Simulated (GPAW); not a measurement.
# ZrS (Fm-3m) in GPAW: further runs

The runs below take ZrS through relaxation of cell and atoms, with RPBE, revPBE.

Everything below comes from runs of GPAW 26.7.0. Logs are shortened: lines on timing, memory, paths and dates and some standing lists are left out, and cuts for length are marked. The log counts tension as positive stress, the text compression.

## 1. Starting point

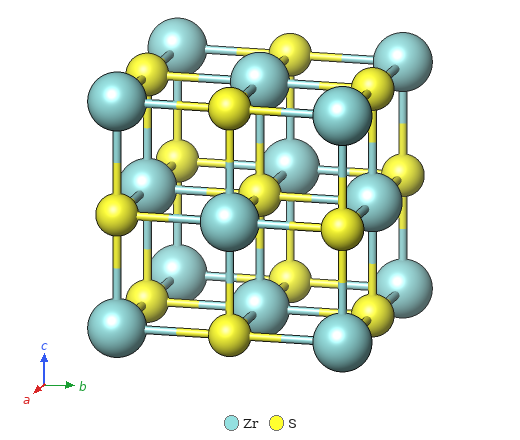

The structure, seen slightly off an axis (zirconium light teal, sulfur yellow).

## 2. Relaxation of cell and atoms, RPBE, target pressure 1 GPa, at which the enthalpy is minimised

The input, run.py:

```python
from ase.filters import FrechetCellFilter
from ase.io import read, write
from ase.optimize import BFGS
from ase.units import GPa
from gpaw import GPAW, PW

atoms = read('POSCAR')

calc = GPAW(mode=PW(600),
            xc='RPBE',
            kpts={'size': (9, 9, 9), 'gamma': True},
            occupations={'name': 'fermi-dirac', 'width': 0.05},
            nbands=19,
            convergence={'density': 1e-05, 'forces': 0.0001},
            maxiter=150,
            txt='gpaw.txt')
atoms.calc = calc
opt = BFGS(FrechetCellFilter(atoms, scalar_pressure=1 * GPa), trajectory='relax.traj', logfile='-')
done = opt.run(fmax=0.05, steps=60)
calc.write('gs.gpw')
write('result.traj', atoms)
print('Converged:', done)
print('Cell:', atoms.cell.cellpar().round(4))
print('Volume:', round(atoms.get_volume(), 4))
print(atoms.get_scaled_positions().round(5))
```

The input, POSCAR:

```
ZrS
1.0
    0.0000000000      2.6250000000      2.6250000000
    2.6250000000      0.0000000000      2.6250000000
    2.6250000000      2.6250000000      0.0000000000
Zr S
1 1
Direct
    0.0000000000      0.0000000000      0.0000000000
    0.5000000000      0.5000000000      0.5000000000
```

Potentials or basis: the program's PAW data sets (release 1.2.1) made for this functional, pw.

Started as:

```console
$ OMP_NUM_THREADS=1 python run.py
```

gpaw.txt:

```text
__  _  _
 | _ |_)|_||  |
 |__||  | ||/\| - 26.7.0

Input parameters:
  mode=PW(ecut=600.0),
  convergence={'density': 1e-05, 'forces': 0.0001},
  kpts=MonkhorstPack(size=(9, 9, 9), gamma=True),
  maxiter=150,
  nbands=19,
  occupations=Occupations(name='fermi-dirac', width=0.05),
  xc=XC(name='RPBE')

Diagonalizing LCAO Hamiltonian
Converting LCAO to pw mode

               S

       Zr

Atoms  # Å, Bohr magnetons
|   | symbol |        x |        y |        z |    initial magnetic moments |
|---|--------|----------|----------|----------|-----------------------------|
| 0 |     Zr | 0.000000 | 0.000000 | 0.000000 | ( 0.0000,  0.0000,  0.0000) |
| 1 |      S | 2.625000 | 2.625000 | 2.625000 | ( 0.0000,  0.0000,  0.0000) |

Unit cell  # Å
| periodic |        x |        y |        z |  lengths |    angles |
|----------|----------|----------|----------|----------|-----------|
|      yes | 0.000000 | 2.625000 | 2.625000 | 3.712311 | 60.000000 |
|      yes | 2.625000 | 0.000000 | 2.625000 | 3.712311 | 60.000000 |
|      yes | 2.625000 | 2.625000 | 0.000000 | 3.712311 | 60.000000 |

Number of symmetries: 48
Symmetry operations  # r_c * U_cc + t_c -> r_c
|    | kind |            matrix            |
|----|------|------------------------------|
|  0 |  σ   |  1, 0, 0,  1, 0,-1,  1,-1, 0 |
|  1 |  C2  |  1, 0, 0,  1,-1, 0,  1, 0,-1 |
|  2 |  E   |  1, 0, 0,  0, 1, 0,  0, 0, 1 |
|  3 |  σ   |  1, 0, 0,  0, 0, 1,  0, 1, 0 |
|  4 |  C4  |  1, 0,-1,  1, 0, 0,  1,-1, 0 |
|  5 |  S6  |  1, 0,-1,  1,-1, 0,  1, 0, 0 |
|  6 |  σ   |  1, 0,-1,  0, 1,-1,  0, 0,-1 |
|  7 |  C3  |  1, 0,-1,  0, 0,-1,  0, 1,-1 |
|  8 |  S6  |  1,-1, 0,  1, 0, 0,  1, 0,-1 |
|  9 |  C4  |  1,-1, 0,  1, 0,-1,  1, 0, 0 |
| 10 |  C3  |  1,-1, 0,  0,-1, 1,  0,-1, 0 |
| 11 |  σ   |  1,-1, 0,  0,-1, 0,  0,-1, 1 |
| 12 |  σ   |  0, 1, 0,  1, 0, 0,  0, 0, 1 |
| 13 |  C4  |  0, 1, 0,  0, 1,-1, -1, 1, 0 |
| 14 |  C3  |  0, 1, 0,  0, 0, 1,  1, 0, 0 |
| 15 |  S6  |  0, 1, 0, -1, 1, 0,  0, 1,-1 |
| 16 |  C2  |  0, 1,-1,  1, 0,-1,  0, 0,-1 |
| 17 |  σ   |  0, 1,-1,  0, 1, 0, -1, 1, 0 |
| 18 |  S4  |  0, 1,-1,  0, 0,-1,  1, 0,-1 |
| 19 |  C4  |  0, 1,-1, -1, 1, 0,  0, 1, 0 |
| 20 |  C3  |  0, 0, 1,  1, 0, 0,  0, 1, 0 |
| 21 |  σ   |  0, 0, 1,  0, 1, 0,  1, 0, 0 |
[... 212 lines left out ...]
No gap
No difference between direct/indirect transitions

Stress tensor  # eV/Ang^3
|         x |         y |         z |
|-----------|-----------|-----------|
| -0.002037 |  0.000000 |  0.000000 |
|  0.000000 | -0.002037 |  0.000000 |
|  0.000000 |  0.000000 | -0.002037 |

Forces  # eV/Ang
|       x |        y |       z |
|---------|----------|---------|
| 0.00000 |  0.00000 | 0.00000 |  # Zr   0
| 0.00000 | -0.00000 | 0.00000 |  # S    1

Interpolating wave functions to new cell

               S

       Zr

Atoms  # Å, Bohr magnetons
|   | symbol |        x |        y |        z |    initial magnetic moments |
|---|--------|----------|----------|----------|-----------------------------|
| 0 |     Zr | 0.000000 | 0.000000 | 0.000000 | ( 0.0000,  0.0000,  0.0000) |
| 1 |      S | 2.623575 | 2.623575 | 2.623575 | ( 0.0000,  0.0000,  0.0000) |

Unit cell  # Å
| periodic |         x |         y |        z |  lengths |    angles |
|----------|-----------|-----------|----------|----------|-----------|
|      yes | -0.000000 |  2.623575 | 2.623575 | 3.710295 | 60.000000 |
|      yes |  2.623575 | -0.000000 | 2.623575 | 3.710295 | 60.000000 |
|      yes |  2.623575 |  2.623575 | 0.000000 | 3.710295 | 60.000000 |

Number of symmetries: 48
Symmetry operations  # r_c * U_cc + t_c -> r_c
|    | kind |            matrix            |
|----|------|------------------------------|
|  0 |  σ   |  1, 0, 0,  1, 0,-1,  1,-1, 0 |
|  1 |  C2  |  1, 0, 0,  1,-1, 0,  1, 0,-1 |
|  2 |  E   |  1, 0, 0,  0, 1, 0,  0, 0, 1 |
|  3 |  σ   |  1, 0, 0,  0, 0, 1,  0, 1, 0 |
|  4 |  C4  |  1, 0,-1,  1, 0, 0,  1,-1, 0 |
|  5 |  S6  |  1, 0,-1,  1,-1, 0,  1, 0, 0 |
|  6 |  σ   |  1, 0,-1,  0, 1,-1,  0, 0,-1 |
|  7 |  C3  |  1, 0,-1,  0, 0,-1,  0, 1,-1 |
|  8 |  S6  |  1,-1, 0,  1, 0, 0,  1, 0,-1 |
|  9 |  C4  |  1,-1, 0,  1, 0,-1,  1, 0, 0 |
| 10 |  C3  |  1,-1, 0,  0,-1, 1,  0,-1, 0 |
| 11 |  σ   |  1,-1, 0,  0,-1, 0,  0,-1, 1 |
| 12 |  σ   |  0, 1, 0,  1, 0, 0,  0, 0, 1 |
| 13 |  C4  |  0, 1, 0,  0, 1,-1, -1, 1, 0 |
| 14 |  C3  |  0, 1, 0,  0, 0, 1,  1, 0, 0 |
| 15 |  S6  |  0, 1, 0, -1, 1, 0,  0, 1,-1 |
| 16 |  C2  |  0, 1,-1,  1, 0,-1,  0, 0,-1 |
| 17 |  σ   |  0, 1,-1,  0, 1, 0, -1, 1, 0 |
| 18 |  S4  |  0, 1,-1,  0, 0,-1,  1, 0,-1 |
| 19 |  C4  |  0, 1,-1, -1, 1, 0,  0, 1, 0 |
| 20 |  C3  |  0, 0, 1,  1, 0, 0,  0, 1, 0 |
| 21 |  σ   |  0, 0, 1,  0, 1, 0,  1, 0, 0 |
[... 209 lines left out ...]
No gap
No difference between direct/indirect transitions

Stress tensor  # eV/Ang^3
|         x |         y |         z |
|-----------|-----------|-----------|
| -0.003345 |  0.000000 | -0.000000 |
|  0.000000 | -0.003345 | -0.000000 |
| -0.000000 | -0.000000 | -0.003345 |

Forces  # eV/Ang
|        x |       y |        z |
|----------|---------|----------|
| -0.00000 | 0.00000 | -0.00000 |  # Zr   0
|  0.00000 | 0.00000 | -0.00000 |  # S    1

Interpolating wave functions to new cell

               S

       Zr

Atoms  # Å, Bohr magnetons
|   | symbol |         x |        y |        z |    initial magnetic moments |
|---|--------|-----------|----------|----------|-----------------------------|
| 0 |     Zr | -0.000000 | 0.000000 | 0.000000 | ( 0.0000,  0.0000,  0.0000) |
| 1 |      S |  2.620436 | 2.620436 | 2.620436 | ( 0.0000,  0.0000,  0.0000) |

Unit cell  # Å
| periodic |         x |         y |        z |  lengths |    angles |
|----------|-----------|-----------|----------|----------|-----------|
|      yes | -0.000000 |  2.620436 | 2.620436 | 3.705856 | 60.000000 |
|      yes |  2.620436 | -0.000000 | 2.620436 | 3.705856 | 60.000000 |
|      yes |  2.620436 |  2.620436 | 0.000000 | 3.705856 | 60.000000 |

Number of symmetries: 48
Symmetry operations  # r_c * U_cc + t_c -> r_c
|    | kind |            matrix            |
|----|------|------------------------------|
|  0 |  σ   |  1, 0, 0,  1, 0,-1,  1,-1, 0 |
|  1 |  C2  |  1, 0, 0,  1,-1, 0,  1, 0,-1 |
|  2 |  E   |  1, 0, 0,  0, 1, 0,  0, 0, 1 |
|  3 |  σ   |  1, 0, 0,  0, 0, 1,  0, 1, 0 |
|  4 |  C4  |  1, 0,-1,  1, 0, 0,  1,-1, 0 |
|  5 |  S6  |  1, 0,-1,  1,-1, 0,  1, 0, 0 |
|  6 |  σ   |  1, 0,-1,  0, 1,-1,  0, 0,-1 |
|  7 |  C3  |  1, 0,-1,  0, 0,-1,  0, 1,-1 |
|  8 |  S6  |  1,-1, 0,  1, 0, 0,  1, 0,-1 |
|  9 |  C4  |  1,-1, 0,  1, 0,-1,  1, 0, 0 |
| 10 |  C3  |  1,-1, 0,  0,-1, 1,  0,-1, 0 |
| 11 |  σ   |  1,-1, 0,  0,-1, 0,  0,-1, 1 |
| 12 |  σ   |  0, 1, 0,  1, 0, 0,  0, 0, 1 |
| 13 |  C4  |  0, 1, 0,  0, 1,-1, -1, 1, 0 |
| 14 |  C3  |  0, 1, 0,  0, 0, 1,  1, 0, 0 |
| 15 |  S6  |  0, 1, 0, -1, 1, 0,  0, 1,-1 |
| 16 |  C2  |  0, 1,-1,  1, 0,-1,  0, 0,-1 |
| 17 |  σ   |  0, 1,-1,  0, 1, 0, -1, 1, 0 |
| 18 |  S4  |  0, 1,-1,  0, 0,-1,  1, 0,-1 |
| 19 |  C4  |  0, 1,-1, -1, 1, 0,  0, 1, 0 |
| 20 |  C3  |  0, 0, 1,  1, 0, 0,  0, 1, 0 |
| 21 |  σ   |  0, 0, 1,  0, 1, 0,  1, 0, 0 |
[... 152 lines left out ...]
convergence criteria:
- Maximum integral of absolute [dens]ity change: 1e-05 electrons / valence electron
- Maximum change in the atomic [forces] across last 2 cycles: 0.0001 eV/Ang OR
Maximum error relative to the maximum force is below inf
- Maximum [total energy] change in last 3 cyles: 0.0005 eV / valence electron
- Maximum integral of absolute [eigenst]ate change: 4e-08 eV^2 / valence electron
maximum number of iterations: 150

SCF iterations
|iter     | |      energy | eigst |  dens |force |
|---------|-|-------------|-------|-------|------|
|iter:   1| |  -13.451777 | -2.65 |       |      |
|iter:   2| |  -13.451684 | -4.65 | -2.63 |      |
|iter:   3| |  -13.451198c| -4.55 | -2.67 |      |
|iter:   4| |  -13.451200c| -5.95 | -3.55 |      |
|iter:   5| |  -13.451205c| -6.37 | -3.91 |      |
|iter:   6| |  -13.451205c| -7.49c| -4.83 |      |
|iter:   7| |  -13.451205c| -8.17c| -5.34c|      |
|iter:   8| |  -13.451205c| -8.94c| -5.72c|-24.08c|

Converged in 8 steps
Energy contributions relative to reference atoms: (reference = -108762.196817)

Energy contributions:
  Kinetic:           9.478384
  Coulomb:          -9.331690
  Zero:              0.383694
  External:          0.000000
  Xc:              -13.975679
  Entropy:          -0.011829
  Spinorbit:         0.000000
  ----------------------------
  Free energy:     -13.457119
  Extrapolated:    -13.451205

dipole moment: (-19.097085, -19.097085, -19.097085)  # |e|*Ang
[... 22 lines left out ...]
No gap
No difference between direct/indirect transitions

Stress tensor  # eV/Ang^3
|         x |         y |         z |
|-----------|-----------|-----------|
| -0.006255 | -0.000000 | -0.000000 |
| -0.000000 | -0.006255 |  0.000000 |
| -0.000000 |  0.000000 | -0.006255 |

Forces  # eV/Ang
|       x |        y |        z |
|---------|----------|----------|
| 0.00000 | -0.00000 | -0.00000 |  # Zr   0
| 0.00000 | -0.00000 | -0.00000 |  # S    1

# Writing to gs.gpw (mode='')
```

Wall time 36 s (1 thread of Arm Neoverse V2, shared host); peak memory 0.19 GiB.

Results:

```
Free energy                                            : -13.4571 eV
Relaxed volume                                         : 17.99 Å³/atom
Relaxed cell                                           : a = 3.706 Å, b = 3.706 Å, c = 3.706 Å, α = 60.00°, β = 60.00°, γ = 60.00°
Space group after relaxing                             : Fm-3m (No. 225)
Energy change on relaxing (the enthalpy is what falls) : +0.4 meV/atom
Ionic steps                                            : 3
Pressure after relaxing                                : 1.0 GPa
Band gap on the k mesh                                 : none (metal or under the smearing width)
```

The path:
```tsv
step	energy change (eV)	largest force (eV/Å)	pressure (GPa)	volume (Å³)
1	0.0000	0.0000	0.33	36.18
2	0.0002	0.0000	0.54	36.12
3	0.0009	0.0000	1.00	35.99
```

Final structure:
```xyz
2
Lattice="0.0000 2.6204 2.6204 2.6204 0.0000 2.6204 2.6204 2.6204 0.0000" Properties=species:S:1:pos:R:3 pbc="T T T"
Zr    0.0000    0.0000    0.0000
S     2.6204    2.6204    2.6204
```

Levels at points of the mesh, in eV from the Fermi level:
| k point | band 6 | band 7 | band 8 | band 9 | band 10 | band 11 | band 12 | band 13 |
| --- | --- | --- | --- | --- | --- | --- | --- | --- |
| (0.00, 0.00, 0.00) | -3.53 | -3.53 | -3.53 | -1.30 | -1.30 | -1.30 | -0.62 | -0.62 |

Caveat: later steps reuse the first step's grids. RPBE and its kin give volumes clearly too large for solids.

## 3. Relaxation of cell and atoms, revPBE

The input, run.py:

```python
from ase import Atoms
from ase.filters import FrechetCellFilter
from ase.io import write
from ase.optimize import BFGS
from gpaw import GPAW, PW

atoms = Atoms(['Zr', 'S'],
              cell=[[0.0, 2.625, 2.625],
                    [2.625, 0.0, 2.625],
                    [2.625, 2.625, 0.0]],
              scaled_positions=[[0.0, 0.0, 0.0],
                                [0.5, 0.5, 0.5]],
              pbc=True)

calc = GPAW(mode=PW(600),
            xc='revPBE',
            kpts={'size': (9, 9, 9), 'gamma': True},
            occupations={'name': 'fermi-dirac', 'width': 0.05},
            nbands=19,
            convergence={'density': 1e-05, 'forces': 0.0001},
            maxiter=150,
            txt='gpaw.txt')
atoms.calc = calc
opt = BFGS(FrechetCellFilter(atoms), trajectory='relax.traj', logfile='-')
done = opt.run(fmax=0.02, steps=60)
calc.write('gs.gpw')
write('result.traj', atoms)
print('Converged:', done)
print('Cell:', atoms.cell.cellpar().round(4))
print('Volume:', round(atoms.get_volume(), 4))
print(atoms.get_scaled_positions().round(5))
```

Potentials or basis: the program's PAW data sets (release 1.2.1) made for this functional, pw.

Started as:

```console
$ OMP_NUM_THREADS=1 python run.py
```

It took 35 s on 1 thread of Arm Neoverse V2, shared host; peak memory 0.18 GiB.

The run converged. Its results:

| Item | Value |
| --- | --- |
| Free energy | -13.5971 eV |
| Relaxed volume | 18.03 Å³/atom |
| Relaxed cell | a = 3.708 Å, b = 3.708 Å, c = 3.708 Å, α = 60.00°, β = 60.00°, γ = 60.00° |
| Space group after relaxing | Fm-3m (No. 225) |
| Energy gained by relaxing | 0.0 meV/atom |
| Ionic steps | 3 |
| Pressure after relaxing | 0.0 GPa |
| Band gap on the k mesh | none (metal or under the smearing width) |

Final structure:
```
Zr S
1.0
     0.00000    2.62230    2.62230
     2.62230    0.00000    2.62230
     2.62230    2.62230    0.00000
Zr S
1 1
Direct
  0.00000 0.00000 0.00000
  0.50000 0.50000 0.50000
```

Levels at points of the mesh, in eV from the Fermi level:
```csv
k point,band 6,band 7,band 8,band 9,band 10,band 11,band 12,band 13
"(0.00, 0.00, 0.00)",-3.53,-3.53,-3.53,-1.30,-1.30,-1.30,-0.62,-0.62
```

Caveat: later steps reuse the first step's grids.
